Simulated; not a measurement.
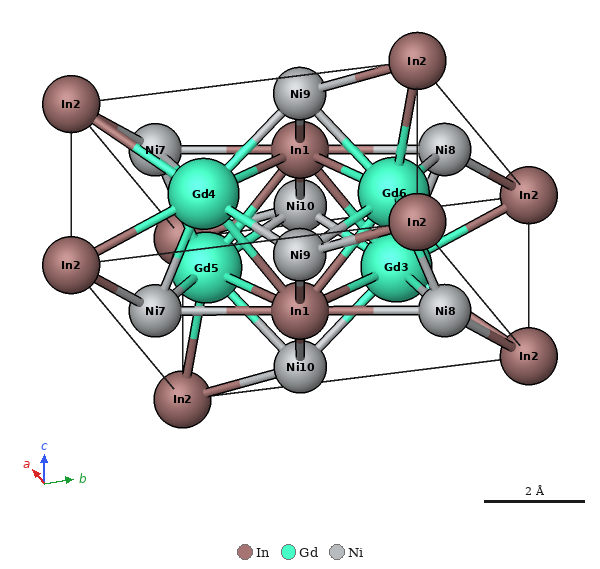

*The input geometry (ball-and-stick view of the cell of the calculation, seen at an oblique angle; atoms are numbered from 1 in the order of the input). An atom can appear more than once, as a periodic image.*

Gd2InNi2: geometry relaxation (part 1 of 3)

The run: geometry relaxation of Gd2InNi2 (P4/mbm, 10 atoms in the cell). Method and program: DFT PBEsol, scalar-relativistic, plane waves, PAW, spin-polarised.

The structure derives from a Materials Project entry. It belongs to a series of runs on one base structure; here: Lu -> Gd on all its sites, cell and atoms relaxed. Figures and captions count atoms from 1; the log counts them from 0 in places.

The input
```yaml
crystal:
  lattice:
    - [7.3416387636, 0.0, 0.0]
    - [0.0, 7.3416387636, 0.0]
    - [0.0, 0.0, 3.5271937251]
  atoms:
    - { symbol: In, position: [0.5, 0.5, 0.0] }
    - { symbol: In, position: [0.0, 0.0, 0.0] }
    - { symbol: Gd, position: [0.1735144849, 0.6735144849, 0.5], spin: 7.61 }
    - { symbol: Gd, position: [0.8264855151, 0.3264855151, 0.5], spin: 7.61 }
    - { symbol: Gd, position: [0.3264855151, 0.1735144849, 0.5], spin: 7.61 }
    - { symbol: Gd, position: [0.6735144849, 0.8264855151, 0.5], spin: 7.61 }
    - { symbol: Ni, position: [0.6210369399, 0.1210369399, 0.0] }
    - { symbol: Ni, position: [0.3789630601, 0.8789630601, 0.0] }
    - { symbol: Ni, position: [0.8789630601, 0.6210369399, 0.0] }
    - { symbol: Ni, position: [0.1210369399, 0.3789630601, 0.0] }
basis:
  ecutwfc: 420
kpoints:
  mp_grid: { grid: [4, 4, 10] }
hamiltonian:
  xc: pbesol
scf:
  occupations: { method: gaussian, width: 0.05 }
  lower_state_search: "off"
output:
  forces: true
  stress: true
  eigenvalues: true
  populations: true
  hubbard: { sites: [{ species: Gd, l: f }] }
magnetization:
  spin_polarized: true
relax:
  adjacent_minimum: "off"
  f_tol: 0.01
  max_steps: 50
  cell: { stress_tol: 0.1 }
```

Command:
```bash
dft run input.yaml --threads 8 --pin off --max-ram 14336MiB --backend cpu --events-out ev --progress --plain --runs-dir out
```

Log
```
Gd: projections on atomic orbitals take those of the free atom [Kr 4d10] 4f7 5s2 5p6 5d1 6s2, of charge +0.00 (hamiltonian.pseudopotentials.projection_atoms); the dataset's partial waves leave at most 2.5e-4 of an orbital's norm unspanned inside its sphere
Engine: dft, x86_64-unknown-linux-gnu
Pseudopotentials: kind: paw
Pseudopotential: In, paw, valence charge 13, recommended cutoff 420 eV (normal), In.paw
Pseudopotential: Gd, paw, valence charge 18, recommended cutoff 420 eV (normal), Gd.paw
Pseudopotential: Ni, paw, valence charge 18, recommended cutoff 420 eV (normal), Ni.paw
Functional definition: PBEsol
  exchange = pbesol_x
  correlation = pbesol_c
Crystal: 10 atoms, lattice volume = 190.115 Å³
Basis set: ecut = 420 eV, 3731 PW (Γ), exchange–correlation on 100×100×48 points (8 copies of the dense FFT grid, shifted against one another)
Bands: 121, of which v1, the nominal top of the filled ones, is band 85 counted from 1 (84 counted from 0)
Symmetry: 16 space group operations
Space group: P4/mbm (ITA 127), of the structure as read, at distance tolerance 5.8e-5 Å
Magnetic group: BNS 127.387 (UNI 1047), of the structure as read, at distance tolerance 5.8e-5 Å
k-points: 36 of 160
Non-local potential: In, projectors of the file, l = 0: 2, l = 1: 2, l = 2: 2, l = 3: 2
Non-local potential: Gd, projectors of the file, l = 0: 3, l = 1: 2, l = 2: 2, l = 3: 3
Non-local potential: Ni, projectors of the file, l = 0: 3, l = 1: 2, l = 2: 3, l = 3: 1
PAW form: soft (Blöchl's): semilocal exchange-correlation on the pseudo side does not see the compensation charge
PAW frozen core: In, regenerated for the run's functional, and the local potential with it (the file was generated under x = pbe(κ = 0.804, μ = 0.2195149727645171), c = pbe(β = 0.06672455060314922))
PAW frozen core: Gd, regenerated for the run's functional, and the local potential with it (the file was generated under x = pbe(κ = 0.804, μ = 0.2195149727645171), c = pbe(β = 0.06672455060314922))
PAW frozen core: Ni, regenerated for the run's functional, and the local potential with it (the file was generated under x = pbe(κ = 0.804, μ = 0.2195149727645171), c = pbe(β = 0.06672455060314922))
PAW one-centre angular grid: In, 590 points (default); XC on 64 Gauss nodes
PAW one-centre angular grid: Gd, 590 points (default); XC on 64 Gauss nodes
PAW one-centre angular grid: Ni, 590 points (default); XC on 64 Gauss nodes
Initial density: superposition of atomic densities (chi_scale 0.1, normalization cell, long waves kept (reshape's long-wave potential 0.00 eV rms))
Starting moments: Σ|m| = 30.44 μB on 4 of 10 sites
Initial wavefunctions: pseudopotential atomic-orbital guess
Functional: x = pbesol(κ = 0.804, μ = 0.12345679012345678), c = pbesol(β = 0.046)
SCF iter   1: F=—  HF=-71179.565297 eV  |F-HF|=—  |Δ(HF+E_count)|=         —  Δρ=2.27e-1 (↑1.75e-1 ↓2.27e-1)  dr2=1.38e1  dr2_m=6.95e1  M=30.430 μB ∫|m|=31.151 μB  β_m=1.00  ethr=3.10e-3  ⟨swp⟩=5.9  Hψ=29564  notcnv=0  defer=77
preconditioner: auto → Kerker (q_TF=auto, 2.678 Å⁻¹)  [metal: Δε(μ)=0.008 eV  Ē_g=9.955 eV  σ=0.050 eV  W_gap=0.09  n_scr=70 (ndim 8)  ℏωp=30.7 eV  f_vac=0.000  D(μ)=9.20/eV (n_scr^D=78)]
spin=Collinear: Kerker preconditioning applied to the charge; magnetization (m = ρ↑ − ρ↓) channel mixes plain (no charge-response kernel on spin).
SCF iter   2: F=—  HF=-71167.450410 eV  |F-HF|=—  |Δ(HF+E_count)|=    1.21e1  Δρ=2.53e-2 (↑1.67e-2 ↓2.53e-2)  dr2=4.84e0  dr2_m=2.96e-1  M=28.691 μB ∫|m|=29.104 μB  β_m=0.30  ethr=3.10e-3  ⟨swp⟩=2.5  Hψ=17832  notcnv=0  defer=1038
SCF iter   3: F=—  HF=-71178.505363 eV  |F-HF|=—  |Δ(HF+E_count)|=    1.11e1  Δρ=2.79e-2 (↑2.24e-2 ↓2.79e-2)  dr2=6.32e0  dr2_m=2.43e-1  M=28.730 μB ∫|m|=29.250 μB  β_m=0.30  ethr=2.85e-3  ⟨swp⟩=2.5  Hψ=13383  notcnv=0  defer=1080
SCF iter   4: F=—  HF=-71183.023180 eV  |F-HF|=—  |Δ(HF+E_count)|=    4.52e0  Δρ=1.29e-2 (↑8.04e-3 ↓1.29e-2)  dr2=9.69e-1  dr2_m=1.07e-1  M=28.610 μB ∫|m|=29.093 μB  β_m=0.30  ethr=2.85e-3  ⟨swp⟩=2.1  Hψ=11584  notcnv=0  defer=1092
SCF iter   5: F=—  HF=-71185.299918 eV  |F-HF|=—  |Δ(HF+E_count)|=    2.28e0  Δρ=8.00e-3 (↑8.00e-3 ↓7.59e-3)  dr2=8.85e-2  dr2_m=7.40e-2  M=28.530 μB ∫|m|=28.940 μB  β_m=0.30  ethr=5.70e-4  ⟨swp⟩=3.0  Hψ=15924  notcnv=0  defer=1104
SCF iter   6: F=—  HF=-71186.456605 eV  |F-HF|=—  |Δ(HF+E_count)|=    1.16e0  Δρ=5.94e-3 (↑5.94e-3 ↓5.13e-3)  dr2=6.37e-2  dr2_m=3.62e-2  M=28.444 μB ∫|m|=28.798 μB  β_m=0.30  ethr=5.21e-5  ⟨swp⟩=2.7  Hψ=15942  notcnv=0  defer=1102
SCF iter   7: F=—  HF=-71187.037772 eV  |F-HF|=—  |Δ(HF+E_count)|=   5.81e-1  Δρ=4.58e-3 (↑4.47e-3 ↓4.58e-3)  dr2=4.63e-2  dr2_m=2.34e-2  M=28.416 μB ∫|m|=28.760 μB  β_m=0.30  ethr=3.75e-5  ⟨swp⟩=2.5  Hψ=13519  notcnv=0  defer=1102
SCF iter   8: F=—  HF=-71187.318599 eV  |F-HF|=—  |Δ(HF+E_count)|=   2.81e-1  Δρ=3.47e-3 (↑3.08e-3 ↓3.47e-3)  dr2=1.44e-2  dr2_m=1.47e-2  M=28.407 μB ∫|m|=28.754 μB  β_m=0.30  ethr=2.72e-5  ⟨swp⟩=2.5  Hψ=15050  notcnv=0  defer=1102
Mixer restart at iter 8: flushing history
spin-set hold released at iteration 8 (site moments contracting): the magnetisation degrees of freedom join the quasi-Newton model from the next iteration; the mixer history was flushed
SCF iter   9: F=—  HF=-71187.460876 eV  |F-HF|=—  |Δ(HF+E_count)|=   1.42e-1  Δρ=2.56e-3 (↑1.79e-3 ↓2.56e-3)  dr2=1.24e-3  dr2_m=8.08e-3  M=28.366 μB ∫|m|=28.694 μB  β_m=0.65  ethr=8.49e-6  ⟨swp⟩=2.0  Hψ=13951  notcnv=0  defer=1102
SCF iter  10: F=—  HF=-71187.713988 eV  |F-HF|=—  |Δ(HF+E_count)|=   2.53e-1  Δρ=1.41e-2 (↑1.38e-2 ↓1.41e-2)  dr2=1.15e0  dr2_m=2.15e-3  M=28.326 μB ∫|m|=28.643 μB  β_m=0.65  ethr=7.31e-7  ⟨swp⟩=4.1  Hψ=22160  notcnv=0  defer=1102
SCF iter  11: F=—  HF=-71187.611573 eV  |F-HF|=—  |Δ(HF+E_count)|=   1.02e-1  Δρ=1.66e-3 (↑1.16e-3 ↓1.66e-3)  dr2=1.00e-2  dr2_m=1.78e-4  M=28.294 μB ∫|m|=28.588 μB  β_m=0.53  ethr=7.31e-7  ⟨swp⟩=3.2  Hψ=23533  notcnv=0  defer=1118
SCF iter  12: F=—  HF=-71187.608804 eV  |F-HF|=—  |Δ(HF+E_count)|=   2.77e-3  Δρ=7.80e-4 (↑7.80e-4 ↓3.38e-4)  dr2=1.80e-3  dr2_m=2.64e-4  M=28.280 μB ∫|m|=28.563 μB  β_m=0.77  ethr=7.31e-7  ⟨swp⟩=2.3  Hψ=15251  notcnv=0  defer=1118
SCF iter  13: F=—  HF=-71187.608728 eV  |F-HF|=—  |Δ(HF+E_count)|=   7.62e-5  Δρ=2.98e-4 (↑1.92e-4 ↓2.98e-4)  dr2=4.52e-5  dr2_m=9.87e-5  M=28.267 μB ∫|m|=28.533 μB  β_m=0.88  ethr=7.31e-7  ⟨swp⟩=2.1  Hψ=9595  notcnv=0  defer=1118
SCF iter  14: F=—  HF=-71187.608809 eV  |F-HF|=—  |Δ(HF+E_count)|=   8.14e-5  Δρ=3.71e-4 (↑1.18e-4 ↓3.71e-4)  dr2=3.50e-4  dr2_m=2.88e-5  M=28.260 μB ∫|m|=28.514 μB  β_m=0.88  ethr=2.66e-8  ⟨swp⟩=2.0  Hψ=13186  notcnv=0  defer=1118
SCF iter  15: F=—  HF=-71187.608803 eV  |F-HF|=—  |Δ(HF+E_count)|=   6.80e-6  Δρ=1.93e-4 (↑1.93e-4 ↓1.46e-4)  dr2=1.70e-4  dr2_m=1.78e-6  M=28.259 μB ∫|m|=28.506 μB  β_m=0.94  ethr=2.66e-8  ⟨swp⟩=2.0  Hψ=13736  notcnv=0  defer=1118
SCF iter  16: F=—  HF=-71187.608792 eV  |F-HF|=—  |Δ(HF+E_count)|=   1.06e-5  Δρ=6.82e-5 (↑6.82e-5 ↓4.98e-5)  dr2=1.95e-5  dr2_m=2.73e-7  M=28.259 μB ∫|m|=28.505 μB  β_m=0.62  ethr=2.66e-8  ⟨swp⟩=2.0  Hψ=9083  notcnv=0  defer=1118
SCF iter  17: F=—  HF=-71187.608793 eV  |F-HF|=—  |Δ(HF+E_count)|=   9.91e-7  Δρ=1.60e-5 (↑1.60e-5 ↓1.02e-5)  dr2=8.86e-7  dr2_m=2.93e-8  M=28.259 μB ∫|m|=28.504 μB  β_m=0.81  ethr=1.15e-8  ⟨swp⟩=1.8  Hψ=8283  notcnv=0  defer=1118
SCF iter  18: F=—  HF=-71187.608793 eV  |F-HF|=—  |Δ(HF+E_count)|=   2.35e-8  Δρ=4.65e-6 (↑4.49e-6 ↓4.65e-6)  dr2=1.20e-7  dr2_m=1.32e-9  M=28.259 μB ∫|m|=28.504 μB  β_m=0.90  ethr=5.21e-10  ⟨swp⟩=1.5  Hψ=8311  notcnv=0  defer=1118
iter 19 did not close the SCF: its close was put off until two iterations running show no level that it waits for move by more than its bar (scf_convergence_deferred on its scf_iter line)
SCF iter  19: F=-71187.608793 eV  HF=-71187.608793 eV  |F-HF|=4.39e-9  |Δ(HF+E_count)|=   5.43e-9  Δρ=1.04e-6 (↑8.80e-7 ↓1.04e-6)  dr2=5.41e-9  dr2_m=2.89e-11  M=28.259 μB ∫|m|=28.504 μB  β_m=0.95  ethr=5.88e-11  ⟨swp⟩=11.5  Hψ=36721  notcnv=0
iter 20 did not close the SCF: its close was put off until two iterations running show no level that it waits for move by more than its bar (scf_convergence_deferred on its scf_iter line)
SCF iter  20: F=-71187.608793 eV  HF=-71187.608793 eV  |F-HF|=2.62e-10  |Δ(HF+E_count)|=  5.82e-10  Δρ=2.31e-7 (↑2.12e-7 ↓2.31e-7)  dr2=2.97e-10  dr2_m=6.66e-13  M=28.259 μB ∫|m|=28.504 μB  β_m=0.98  ethr=3.18e-12  ⟨swp⟩=1.2  Hψ=17258  notcnv=0
SCF iter  21: F=-71187.608793 eV  HF=-71187.608793 eV  |F-HF|=1.46e-11  |Δ(HF+E_count)|=  2.91e-11  Δρ=5.48e-8 (↑5.48e-8 ↓4.99e-8)  dr2=1.71e-11  dr2_m=6.13e-14  M=28.259 μB ∫|m|=28.504 μB  ethr=1.00e-12  ⟨swp⟩=1.0  Hψ=16594  notcnv=0
SCF 1 converged in 21 iterations: F = -71187.608793 eV  dr2 = 1.71e-11
  greatest PAW one-centre occupation: 1.001 electrons in one spin orbital (limit 2), on the Ni atom at site 7 (counted from 0), in its partial waves of l = 1
relax step   1: F+E_penalty+E_count = -71187.60879296 eV  Δ(F+E_penalty+E_count) = +0.000e0 eV  max|allowed force component| = 4.294e-2 eV/Å  Δτ_max = 0.0000 Å  P = +2.234 GPa  Ω = 190.115 Å³  (21 SCF iters, dr2 threshold 1.00e-7 eV, accepted)
Crystal: 10 atoms, lattice volume = 199.730 Å³
Basis set: ecut = 420 eV, 3901 PW (Γ), exchange–correlation on 100×100×48 points (8 copies of the dense FFT grid, shifted against one another)
Initial density: handed on by an earlier stage of this run
Starting moments: Σ|m| = 30.44 μB on 4 of 10 sites; this step starts from the density that it was given
Initial wavefunctions: those handed on with the density
iter 1 solved again at ethr=6.05e-5 eV; its pass at ethr=3.10e-3 eV (dr2=1.03e-1 eV) is discarded
SCF iter   1: F=—  HF=-71187.558319 eV  |F-HF|=—  |Δ(HF+E_count)|=         —  Δρ=1.37e-2 (↑9.60e-3 ↓1.37e-2)  dr2=1.07e-1  dr2_m=2.33e-1  M=28.174 μB ∫|m|=28.337 μB  β_m=0.30  ethr=6.05e-5  ⟨swp⟩=2.3  Hψ=47374  notcnv=0
preconditioner: auto → Kerker (q_TF=auto, 2.656 Å⁻¹)  [metal: Δε(μ)=0.013 eV  Ē_g=10.425 eV  σ=0.050 eV  W_gap=0.14  n_scr=70 (ndim 8)  ℏωp=30.0 eV  f_vac=0.000  D(μ)=7.59/eV (n_scr^D=70)]
spin=Collinear: Kerker preconditioning applied to the charge; magnetization (m = ρ↑ − ρ↓) channel mixes plain (no charge-response kernel on spin).
SCF iter   2: F=—  HF=-71187.583181 eV  |F-HF|=—  |Δ(HF+E_count)|=   2.49e-2  Δρ=9.07e-3 (↑7.15e-3 ↓9.07e-3)  dr2=4.86e-2  dr2_m=1.17e-1  M=28.235 μB ∫|m|=28.412 μB  β_m=0.56  ethr=6.05e-5  ⟨swp⟩=2.3  Hψ=14147  notcnv=0
SCF iter   3: F=—  HF=-71187.626931 eV  |F-HF|=—  |Δ(HF+E_count)|=   4.38e-2  Δρ=3.42e-3 (↑2.51e-3 ↓3.42e-3)  dr2=2.82e-2  dr2_m=7.39e-3  M=28.272 μB ∫|m|=28.449 μB  β_m=0.50  ethr=2.86e-5  ⟨swp⟩=2.5  Hψ=17378  notcnv=0
SCF iter   4: F=—  HF=-71187.623934 eV  |F-HF|=—  |Δ(HF+E_count)|=   3.00e-3  Δρ=2.28e-3 (↑2.28e-3 ↓2.03e-3)  dr2=3.31e-2  dr2_m=1.54e-4  M=28.321 μB ∫|m|=28.510 μB  β_m=0.38  ethr=1.66e-5  ⟨swp⟩=2.0  Hψ=15709  notcnv=0  defer=146
SCF iter   5: F=—  HF=-71187.621715 eV  |F-HF|=—  |Δ(HF+E_count)|=   2.22e-3  Δρ=4.83e-4 (↑3.89e-4 ↓4.83e-4)  dr2=2.47e-3  dr2_m=1.74e-4  M=28.327 μB ∫|m|=28.523 μB  β_m=0.69  ethr=1.66e-5  ⟨swp⟩=1.4  Hψ=9304  notcnv=0  defer=150
SCF iter   6: F=—  HF=-71187.621307 eV  |F-HF|=—  |Δ(HF+E_count)|=   4.08e-4  Δρ=3.16e-4 (↑8.98e-5 ↓3.16e-4)  dr2=2.80e-4  dr2_m=5.14e-5  M=28.340 μB ∫|m|=28.552 μB  β_m=0.84  ethr=1.45e-6  ⟨swp⟩=2.0  Hψ=13001  notcnv=0  defer=150
SCF iter   7: F=—  HF=-71187.621289 eV  |F-HF|=—  |Δ(HF+E_count)|=   1.82e-5  Δρ=3.10e-4 (↑1.75e-4 ↓3.10e-4)  dr2=3.63e-4  dr2_m=8.75e-6  M=28.339 μB ∫|m|=28.559 μB  β_m=0.84  ethr=1.64e-7  ⟨swp⟩=2.0  Hψ=13214  notcnv=0  defer=150
SCF iter   8: F=—  HF=-71187.621266 eV  |F-HF|=—  |Δ(HF+E_count)|=   2.24e-5  Δρ=1.10e-4 (↑1.10e-4 ↓6.94e-5)  dr2=5.15e-5  dr2_m=1.11e-6  M=28.337 μB ∫|m|=28.558 μB  β_m=0.92  ethr=1.64e-7  ⟨swp⟩=2.0  Hψ=9655  notcnv=0  defer=150
SCF iter   9: F=—  HF=-71187.621263 eV  |F-HF|=—  |Δ(HF+E_count)|=   3.01e-6  Δρ=3.46e-5 (↑3.46e-5 ↓2.24e-5)  dr2=4.67e-6  dr2_m=7.42e-8  M=28.336 μB ∫|m|=28.559 μB  β_m=0.77  ethr=3.03e-8  ⟨swp⟩=1.3  Hψ=8382  notcnv=0  defer=150
iter 10 did not close the SCF: its close was put off until two iterations running show no level that it waits for move by more than its bar (scf_convergence_deferred on its scf_iter line)
SCF iter  10: F=-71187.621263 eV  HF=-71187.621263 eV  |F-HF|=1.15e-7  |Δ(HF+E_count)|=   5.67e-7  Δρ=7.03e-6 (↑2.81e-6 ↓7.03e-6)  dr2=1.79e-7  dr2_m=1.31e-8  M=28.336 μB ∫|m|=28.560 μB  β_m=0.89  ethr=5.88e-10  ⟨swp⟩=7.3  Hψ=43089  notcnv=0
iter 11 did not close the SCF: its close was put off until two iterations running show no level that it waits for move by more than its bar (scf_convergence_deferred on its scf_iter line)
SCF iter  11: F=-71187.621263 eV  HF=-71187.621263 eV  |F-HF|=1.16e-8  |Δ(HF+E_count)|=   1.05e-8  Δρ=1.78e-6 (↑1.78e-6 ↓6.86e-7)  dr2=9.63e-9  dr2_m=1.31e-9  M=28.336 μB ∫|m|=28.560 μB  β_m=0.93  ethr=1.05e-10  ⟨swp⟩=2.1  Hψ=23500  notcnv=0
SCF iter  12: F=-71187.621263 eV  HF=-71187.621263 eV  |F-HF|=6.83e-8  |Δ(HF+E_count)|=   7.10e-9  Δρ=3.73e-6 (↑3.73e-6 ↓2.91e-6)  dr2=6.20e-8  dr2_m=3.33e-10  M=28.336 μB ∫|m|=28.560 μB  ethr=5.66e-12  ⟨swp⟩=1.6  Hψ=23325  notcnv=0
SCF 2 converged in 12 iterations: F = -71187.621263 eV  dr2 = 6.20e-8
[... from here on the iterations of each SCF are left out, up to the last one ...]
```

Cost: the PBEsol cell relaxation behind this (10 atoms in its input) took 1.9 min (wall time) on 8 threads of Intel Xeon Platinum 8488C (Sapphire Rapids), with a peak memory of 2.1 GiB. The host was shared with other jobs. The program was a development build.
